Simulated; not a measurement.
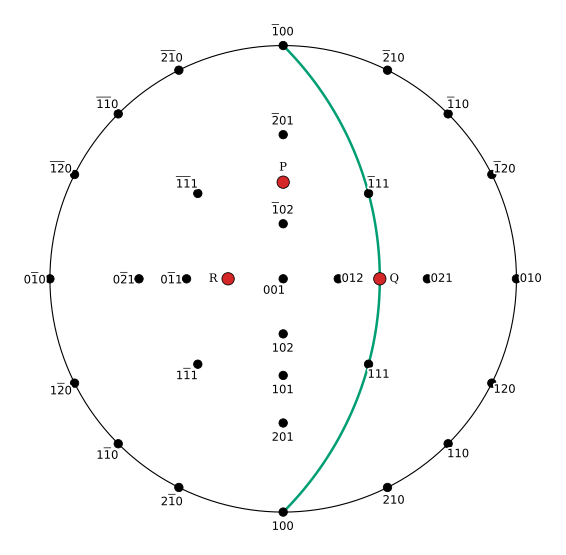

Stereographic projection of plane normals (upper hemisphere) centred on (0 0 1). Crystal: NaNbO3, a calculation's input that goes back to an entry of the Crystallography Open Database (an earlier step may have relaxed or displaced it). Symmetry computed with spglib at a tolerance of 0.002 Å; standard conventional cell.

a = 3.906 Å, b = 3.906 Å, c = 3.906 Å, α = 90.00°, β = 90.00°, γ = 90.00°.

**Index the poles marked P, Q, R.**

P is (−1 0 1), 45.0° from the centre; Q is (0 1 1), 45.0° from the centre; R is (0 −1 2), 26.6° from the centre.

**Which zone does the coloured great circle trace?**

The zone [0 1 −1]: its poles satisfy k − l = 0.

**What is the angle between the normals of (1 1 1) and (1 0 2), and what are their d_hkl = 1/|g|?**

39.2°; d = 2.255 Å and 1.747 Å.

Time and hardware: the LDA single point behind this (5 atoms in its input) took 5.2 s of wall time on one thread (processor not recorded). The program was a development build.
